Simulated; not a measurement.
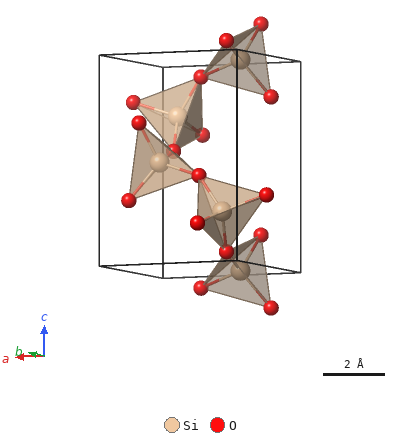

**Figure 1.** The input geometry (polyhedral view of the cell of the calculation, seen at an oblique angle; polyhedra are completed across the faces of the cell).

Run report: SiO$_{2}$, field-gradient calculation

System: SiO$_{2}$ (12 atoms in the cell).
Method: DFT, PBE, plane waves, PAW, no spin polarisation.

The structure derives from an entry of the Crystallography Open Database. Figures and captions count atoms from 1; the log counts them from 0 in places.

## Input file
```yaml
crystal:
  lattice:
    - [4.982, 0.0, 0.0]
    - [0.0, 4.982, 0.0]
    - [0.0, 0.0, 6.963]
  atoms:
    - { symbol: Si, position: [0.29897, 0.29897, 0.0] }
    - { symbol: Si, position: [0.20103, 0.79897, 0.25] }
    - { symbol: Si, position: [0.70103, 0.70103, 0.5] }
    - { symbol: Si, position: [0.79897, 0.20103, 0.75] }
    - { symbol: O, position: [0.23989, 0.10347, 0.17813] }
    - { symbol: O, position: [0.39653, 0.73989, 0.42813] }
    - { symbol: O, position: [0.76011, 0.89653, 0.67813] }
    - { symbol: O, position: [0.60347, 0.26011, 0.92813] }
    - { symbol: O, position: [0.73989, 0.39653, 0.57187] }
    - { symbol: O, position: [0.89653, 0.76011, 0.32187] }
    - { symbol: O, position: [0.26011, 0.60347, 0.07187] }
    - { symbol: O, position: [0.10347, 0.23989, 0.82187] }
kpoints:
  mp_grid: { grid: [8, 8, 6] }
scf:
  occupations: { method: fermi_dirac, width: 0.02 }
hamiltonian:
  xc: pbe
  pseudopotentials: { kind: paw }
output:
  forces: true
  stress: true
  populations: true
  efg: { quadrupole_moments_barn: { O: -0.02558 }, contact_densities: true }
  write_density: true
  write_potential: true
  elf: true
  volumetric_format: npy
```

Run on 1 thread of an Arm (aarch64) CPU, shared host.

Launch command:
```bash
dft run input.yaml --threads 1 --pin off --max-ram 2560MiB --backend cpu --events-out ev --progress --plain --runs-dir out
```

## The program's output
```
Engine: dft, aarch64-unknown-linux-gnu
Pseudopotentials: kind: paw
Pseudopotential: Si, paw, valence charge 4, recommended cutoff 420 eV (normal), Si.paw
Pseudopotential: O, paw, valence charge 6, recommended cutoff 420 eV (normal), O.paw
Functional definition: PBE
  parameter kappa = 0.804
  parameter beta = 0.06672455060314922
  exchange = pbe_x(kappa = kappa, mu = beta*pi^2/3)
  correlation = pbe_c(beta = beta)
Crystal: 12 atoms, lattice volume = 172.824 Å³
Basis set: ecut = 420 eV, 3387 PW (Γ), exchange–correlation on 72×72×96 points (8 copies of the dense FFT grid, shifted against one another)
Bands: 44, of which v1, the nominal top of the filled ones, is band 32 counted from 1 (31 counted from 0)
Symmetry: 8 space group operations
Space group: P41212 (ITA 92), of the structure as read, at distance tolerance 5.6e-5 Å
k-points: 60 of 384 (time reversal used)
Non-local potential: Si, projectors of the file, l = 0: 2, l = 1: 2, l = 2: 2
Non-local potential: O, projectors of the file, l = 0: 2, l = 1: 2, l = 2: 1
PAW form: soft (Blöchl's): semilocal exchange-correlation on the pseudo side does not see the compensation charge
PAW one-centre angular grid: Si, 110 points (default); XC on 64 Gauss nodes
PAW one-centre angular grid: O, 110 points (default); XC on 64 Gauss nodes
Initial density: superposition of atomic densities (neutral atoms: chi_scale 0, normalization atom), corrected by the library's trained network
Initial wavefunctions: pseudopotential atomic-orbital guess
Functional: x = pbe(κ = 0.804, μ = 0.2195149727645171), c = pbe(β = 0.06672455060314922)
SCF iter   1: F=—  HF=-7096.245266 eV  |F-HF|=—  |Δ(HF+E_count)|=         —  Δρ=9.78e-4  dr2=4.50e-4  ethr=1.77e-3  ⟨swp⟩=7.3  Hψ=13776  notcnv=0  defer=34
preconditioner: auto → Resta (q_TF=auto, 2.312 Å⁻¹)  ε∞=2.8  [insulator: Δε(μ)=5.756 eV  Ē_g=16.800 eV  σ=0.020 eV  W_gap=1.00  n_scr=36 (ndim 8)  ℏωp=22.6 eV  f_vac=0.232  D(μ)=0.00/eV (n_scr^D=0)  ε∞_Penn≈2.8]
SCF iter   2: F=—  HF=-7096.248545 eV  |F-HF|=—  |Δ(HF+E_count)|=   3.28e-3  Δρ=5.13e-4  dr2=1.29e-4  ethr=7.03e-7  ⟨swp⟩=2.9  Hψ=6073  notcnv=0  defer=316
SCF iter   3: F=—  HF=-7096.249465 eV  |F-HF|=—  |Δ(HF+E_count)|=   9.21e-4  Δρ=1.74e-4  dr2=2.96e-5  ethr=2.02e-7  ⟨swp⟩=2.0  Hψ=4575  notcnv=0  defer=316
SCF iter   4: F=—  HF=-7096.250031 eV  |F-HF|=—  |Δ(HF+E_count)|=   5.66e-4  Δρ=3.97e-5  dr2=1.26e-6  ethr=4.62e-8  ⟨swp⟩=2.0  Hψ=3776  notcnv=0  defer=316
SCF iter   5: F=—  HF=-7096.250033 eV  |F-HF|=—  |Δ(HF+E_count)|=   1.53e-6  Δρ=1.74e-5  dr2=2.96e-7  ethr=1.97e-9  ⟨swp⟩=3.0  Hψ=4378  notcnv=0  defer=316
SCF iter   6: F=-7096.250033 eV  HF=-7096.250033 eV  |F-HF|=6.73e-9  |Δ(HF+E_count)|=   5.44e-7  Δρ=1.76e-6  dr2=4.11e-9  ethr=1.56e-10  ⟨swp⟩=16.7  Hψ=20462  notcnv=0
SCF 1 converged in 6 iterations: F = -7096.250033 eV  dr2 = 4.11e-9
  greatest PAW one-centre occupation: 0.863 electrons in one spin orbital (limit 2), on the O atom at site 11 (counted from 0), in its partial waves of l = 0
```

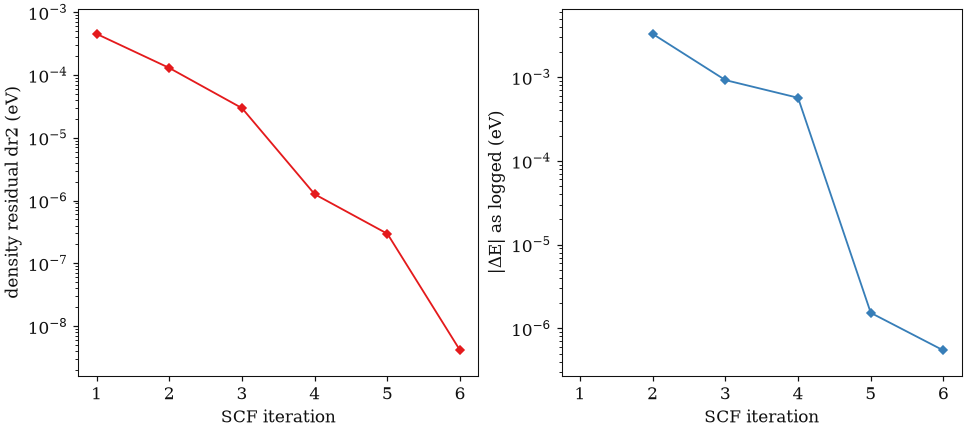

**Figure 2.** Convergence of the self-consistent field: density residual dr2 and size of the energy change against the SCF iteration. The residual falls at every step.

```
SCF converged after 6 iterations
Free energy (F): -7096.250033 eV
Harris-Foulkes:  -7096.250033 eV  (|F-HF|=6.73e-9)
Internal energy: -7096.250033 eV  (E = F + TS)
E sigma→0 (E₀):  -7096.250033 eV
Fermi energy:    4.234216 eV
--- Per-component energies (eV) ---
  E_band       = -357.986680
  E_kinetic    = 1614.941942
  E_local      = -4548.951946  (includes V_loc(G=0)·N_el)
  E_nonlocal   = 482.290116
  E_hartree    = 1675.482181
  E_xc         = -818.109377
  E_vxc        = -949.670079  (∫ρ·V_xc dr)
  E_paw        = -3326.094430  (= ΣΔE_a)
  E_vpaw       = -307.582672  (= ΣTr[D̂ρ^β])
  E_aug_tail   = 0.020893  (compensation charges beyond the density's cutoff)
  E_ewald      = -2175.829413
  E_smearing   = -0.000000  (= −TS)
  E_closure    = 0.000000  (closes the sum)
  Σ components = -7096.250033   (vs F -7096.250033, Δ=0.00e0)
--- Forces (eV/Å), atoms counted from 1 ---
  atom   1  Si     0.09954033     0.09954033     0.00000000
  atom   2  Si    -0.09954033     0.09954033    -0.00000000
  atom   3  Si    -0.09954033    -0.09954033     0.00000000
  atom   4  Si     0.09954033    -0.09954033    -0.00000000
  atom   5  O     -0.07895788     0.09386589     0.39038032
  atom   6  O     -0.09386589    -0.07895788     0.39038032
  atom   7  O      0.07895788    -0.09386589     0.39038032
  atom   8  O      0.09386589     0.07895788     0.39038032
  atom   9  O     -0.07895788    -0.09386589    -0.39038032
  atom  10  O     -0.09386589     0.07895788    -0.39038032
  atom  11  O      0.07895788     0.09386589    -0.39038032
  atom  12  O      0.09386589    -0.07895788    -0.39038032
  max |Σ_I F_I| component: 1.11e-16 eV/Å
--- Stress (GPa, compression-positive) ---
        6.077245       0.000000      -0.000000
        0.000000       6.077245       0.000000
       -0.000000      -0.000000       6.725299
  P = ⅓ Tr σ = 6.2933 GPa (62.933 kbar)
--- PAW observables at the nuclei: V_zz in 10²¹ V/m², potentials from the cell's mean, atoms counted from 1 ---
  atom   1  Si V_zz =    -0.265449   η = 0.6041   by run symmetry: allowed
            electrostatic potential = -1353.746384 V   contact ρ = 12801.208452 e/Å³
  atom   2  Si V_zz =    -0.265449   η = 0.6041   by run symmetry: allowed
            electrostatic potential = -1353.746384 V   contact ρ = 12801.208452 e/Å³
  atom   3  Si V_zz =    -0.265449   η = 0.6041   by run symmetry: allowed
            electrostatic potential = -1353.746384 V   contact ρ = 12801.208452 e/Å³
  atom   4  Si V_zz =    -0.265449   η = 0.6041   by run symmetry: allowed
            electrostatic potential = -1353.746384 V   contact ρ = 12801.208452 e/Å³
  atom   5  O  V_zz =    +9.193796   η = 0.1384   by run symmetry: allowed   C_q = -5.6866 MHz
            electrostatic potential = -617.996043 V   contact ρ = 2153.409569 e/Å³
  atom   6  O  V_zz =    +9.193796   η = 0.1384   by run symmetry: allowed   C_q = -5.6866 MHz
            electrostatic potential = -617.996043 V   contact ρ = 2153.409569 e/Å³
  atom   7  O  V_zz =    +9.193796   η = 0.1384   by run symmetry: allowed   C_q = -5.6866 MHz
            electrostatic potential = -617.996043 V   contact ρ = 2153.409569 e/Å³
  atom   8  O  V_zz =    +9.193796   η = 0.1384   by run symmetry: allowed   C_q = -5.6866 MHz
            electrostatic potential = -617.996043 V   contact ρ = 2153.409569 e/Å³
  atom   9  O  V_zz =    +9.193796   η = 0.1384   by run symmetry: allowed   C_q = -5.6866 MHz
            electrostatic potential = -617.996043 V   contact ρ = 2153.409569 e/Å³
  atom  10  O  V_zz =    +9.193796   η = 0.1384   by run symmetry: allowed   C_q = -5.6866 MHz
            electrostatic potential = -617.996043 V   contact ρ = 2153.409569 e/Å³
  atom  11  O  V_zz =    +9.193796   η = 0.1384   by run symmetry: allowed   C_q = -5.6866 MHz
            electrostatic potential = -617.996043 V   contact ρ = 2153.409569 e/Å³
  atom  12  O  V_zz =    +9.193796   η = 0.1384   by run symmetry: allowed   C_q = -5.6866 MHz
            electrostatic potential = -617.996043 V   contact ρ = 2153.409569 e/Å³
--- Band table (eV; the first three rows and the last of 60) ---
  k-point 0: bands = ["-18.1396", "-17.2332", "-17.2332", "-16.0574", "-16.0061", "-16.0025", "-15.9899", "-15.9899", "-8.1928", "-6.0688", "-6.0688", "-4.4689", "-4.3454", "-4.3454", "-3.8530", "-3.6869", "-1.6282", "-1.6095", "-1.6095", "-1.0543", "-0.9667", "-0.6955", "-0.4765", "-0.4331", "-0.4331", "0.0353", "0.0353", "0.1483", "0.6890", "1.0758", "1.0758", "1.3476", "7.1089", "10.2291", "10.2291", "10.6380", "10.6380", "11.0594", "11.3794", "12.5370", "12.5370", "12.5378", "12.7742", "12.9012"]
  k-point 1: bands = ["-18.1113", "-17.4855", "-16.9643", "-16.1054", "-16.0052", "-16.0013", "-15.9921", "-15.9896", "-8.1129", "-6.5805", "-5.5859", "-4.5095", "-4.3427", "-4.2868", "-3.9020", "-3.7352", "-1.6011", "-1.5991", "-1.5486", "-1.0249", "-0.9317", "-0.6863", "-0.5586", "-0.4708", "-0.4484", "-0.2329", "0.2083", "0.3315", "0.7093", "0.9714", "1.0760", "1.2959", "7.2656", "9.7885", "10.4133", "10.5751", "10.9519", "11.0901", "11.2882", "12.4025", "12.4621", "12.6360", "12.6759", "12.7860"]
  k-point 2: bands = ["-18.0275", "-17.7082", "-16.6953", "-16.2416", "-16.0029", "-15.9984", "-15.9955", "-15.9914", "-7.8823", "-7.0797", "-5.1704", "-4.6335", "-4.2782", "-4.1743", "-4.0226", "-3.8614", "-1.5599", "-1.5468", "-1.4003", "-1.0030", "-0.8623", "-0.6660", "-0.6505", "-0.5830", "-0.5046", "-0.4373", "0.3563", "0.6276", "0.7694", "0.7819", "0.9989", "1.1494", "7.7034", "9.0832", "10.5543", "10.9516", "11.0995", "11.1410", "11.2111", "12.0476", "12.1894", "12.3793", "12.7599", "12.9595"]
  k-point 59: bands = ["-17.1959", "-17.1959", "-17.1959", "-17.1959", "-16.0681", "-16.0681", "-16.0681", "-16.0681", "-6.0865", "-6.0865", "-6.0865", "-6.0865", "-3.7357", "-3.7357", "-3.7357", "-3.7357", "-1.6480", "-1.6480", "-1.6480", "-1.6480", "-0.9027", "-0.9027", "-0.9027", "-0.9027", "-0.0052", "-0.0052", "-0.0052", "-0.0052", "0.7139", "0.7139", "0.7139", "0.7139", "10.6400", "10.6400", "10.6400", "10.6400", "11.2294", "11.2294", "11.2294", "11.2294", "11.8297", "11.8297", "11.8297", "11.8297"]
--- Löwdin populations: 12 sites ---
  site symbol       q [e]
     0     Si      2.1837
     1     Si      2.1837
     2     Si      2.1837
     3     Si      2.1837
     4      O      6.7987
     5      O      6.7987
     6      O      6.7987
     7      O      6.7987
     8      O      6.7987
     9      O      6.7987
    10      O      6.7987
    11      O      6.7987
  spilling = 0.013683 (of n_electrons = 64.000000)
```

## File populations.tsv
```
# site	symbol	l	j	q
# orbitals = lowdin
# n_electrons = 64.000000
# spilling = 0.013683
0	Si	0_3S	-	0.680529
0	Si	1_3P	-	1.503134
1	Si	0_3S	-	0.680529
1	Si	1_3P	-	1.503134
2	Si	0_3S	-	0.680529
2	Si	1_3P	-	1.503134
3	Si	0_3S	-	0.680529
3	Si	1_3P	-	1.503134
4	O	0_2S	-	1.595350
4	O	1_2P	-	5.203351
5	O	0_2S	-	1.595350
5	O	1_2P	-	5.203351
6	O	0_2S	-	1.595350
6	O	1_2P	-	5.203351
7	O	0_2S	-	1.595350
7	O	1_2P	-	5.203351
8	O	0_2S	-	1.595350
8	O	1_2P	-	5.203351
9	O	0_2S	-	1.595350
9	O	1_2P	-	5.203351
10	O	0_2S	-	1.595350
10	O	1_2P	-	5.203351
11	O	0_2S	-	1.595350
11	O	1_2P	-	5.203351
```

## File v_z.tsv
```
# z_ang	v_es[eV]	v_tot[eV]
# format = dft-planar-average/11
# xc	pbe
# density_cutoff_ev	1680
# datasets	Si=:simpson_from_first_knot:soft	O=:simpson_from_first_knot:soft
# lattice	4.982000000	0.000000000	0.000000000
# lattice	0.000000000	4.982000000	0.000000000
# lattice	0.000000000	0.000000000	6.963000000
# sites	12
# site	14	1.489468540	1.489468540	0.000000000
# site	14	1.001531460	3.980468540	1.740750000
# site	14	3.492531460	3.492531460	3.481500000
# site	14	3.980468540	1.001531460	5.222250000
# site	8	1.195131980	0.515487540	1.240319190
# site	8	1.975512460	3.686131980	2.981069190
# site	8	3.786868020	4.466512460	4.721819190
# site	8	3.006487540	1.295868020	6.462569190
# site	8	3.686131980	1.975512460	3.981930810
# site	8	4.466512460	3.786868020	2.241180810
# site	8	1.295868020	3.006487540	0.500430810
# site	8	0.515487540	1.195131980	5.722680810
0.000000	7.246753e-1	-7.678028e0
0.145062	8.839402e-1	-7.489494e0
0.290125	1.103938e0	-7.223409e0
0.435188	1.522595e0	-6.745504e0
0.580250	2.104938e0	-6.132394e0
0.725313	2.455929e0	-5.825824e0
0.870375	2.588260e0	-5.726247e0
1.015437	2.455929e0	-5.825824e0
1.160500	2.104938e0	-6.132394e0
1.305562	1.522595e0	-6.745504e0
1.450625	1.103938e0	-7.223409e0
1.595687	8.839402e-1	-7.489494e0
1.740750	7.246753e-1	-7.678028e0
1.885812	8.839402e-1	-7.489494e0
2.030875	1.103938e0	-7.223409e0
2.175937	1.522595e0	-6.745504e0
2.321000	2.104938e0	-6.132394e0
2.466063	2.455929e0	-5.825824e0
2.611125	2.588260e0	-5.726247e0
2.756187	2.455929e0	-5.825824e0
2.901250	2.104938e0	-6.132394e0
3.046312	1.522595e0	-6.745504e0
3.191375	1.103938e0	-7.223409e0
3.336438	8.839402e-1	-7.489494e0
3.481500	7.246753e-1	-7.678028e0
3.626563	8.839402e-1	-7.489494e0
3.771625	1.103938e0	-7.223409e0
3.916688	1.522595e0	-6.745504e0
4.061750	2.104938e0	-6.132394e0
4.206812	2.455929e0	-5.825824e0
4.351875	2.588260e0	-5.726247e0
4.496938	2.455929e0	-5.825824e0
4.642000	2.104938e0	-6.132394e0
4.787063	1.522595e0	-6.745504e0
4.932125	1.103938e0	-7.223409e0
5.077187	8.839402e-1	-7.489494e0
5.222250	7.246753e-1	-7.678028e0
5.367313	8.839402e-1	-7.489494e0
5.512375	1.103938e0	-7.223409e0
5.657438	1.522595e0	-6.745504e0
5.802500	2.104938e0	-6.132394e0
5.947563	2.455929e0	-5.825824e0
6.092625	2.588260e0	-5.726247e0
6.237688	2.455929e0	-5.825824e0
6.382750	2.104938e0	-6.132394e0
6.527813	1.522595e0	-6.745504e0
6.672875	1.103938e0	-7.223409e0
6.817938	8.839402e-1	-7.489494e0
```

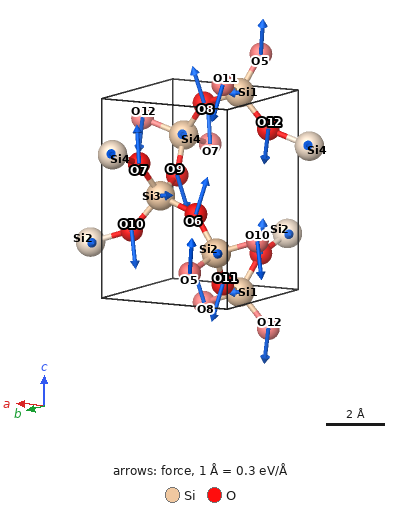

**Figure 3.** Forces on the atoms as blue arrows (ball-and-stick view of the cell of the calculation, seen at an oblique angle; neighbours outside the cell are drawn fainter; atoms are numbered from 1 in the order of the input). The largest act on all 8 O atoms (0.41 eV/Å); all 4 Si atoms (0.14 eV/Å). The geometry is not a stationary point of this energy.

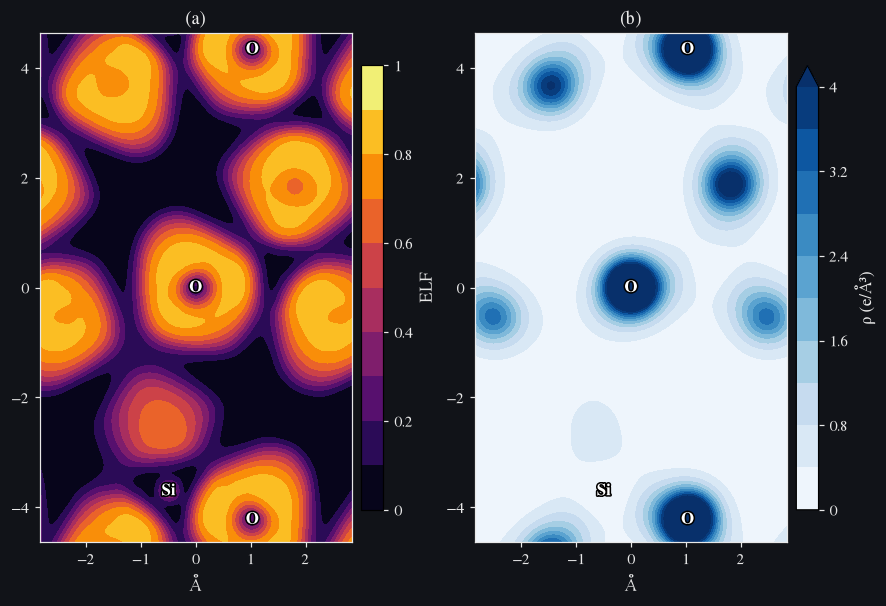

**Figure 4.** (a) ELF; (b) valence pseudo-density on the (101) plane of the conventional cell. The section cuts through Si and O sites. Si–O (1.61 Å): ρ at the midpoint is about 1.3 e/Å³; the ELF peaks at about 0.85 between the atoms, which marks a shared but strongly polarised pair. Away from the nuclei the density in this plane falls to 0.007 e/Å³ at its lowest. The plotted fields are those of the smooth pseudo-waves, so they aren't physical inside the PAW spheres.

## Key numbers

```json
{"quantity": "outcome", "value": "converged"}
{"quantity": "space group (tolerance 0.01 Å)", "value": "P4₁2₁2 (92)"}
{"quantity": "electrons treated", "value": "64"}
{"quantity": "free energy", "value": "−7096.2500 eV"}
{"quantity": "Fermi energy", "value": "4.234 eV"}
{"quantity": "gap on the k-point mesh", "value": "5.76 eV"}
{"quantity": "pressure", "value": "6.29 GPa"}
{"quantity": "field gradient V_zz (10²¹ V/m²)", "value": "Si −0.27, Si −0.27, Si −0.27, Si −0.27, O 9.19, O 9.19, O 9.19, O 9.19 (the first 8 of 12 sites)"}
{"quantity": "largest force (length of the vector)", "value": "0.409 eV/Å"}
{"quantity": "wall time", "value": "73 s"}
{"quantity": "peak memory", "value": "0.55 GiB"}
```

Settings noted for this run: kpoints.mp_grid.grid = [8, 8, 6]. The cell is under a pressure of 6.3 GPa at this level, so it is not at its volume of zero pressure.
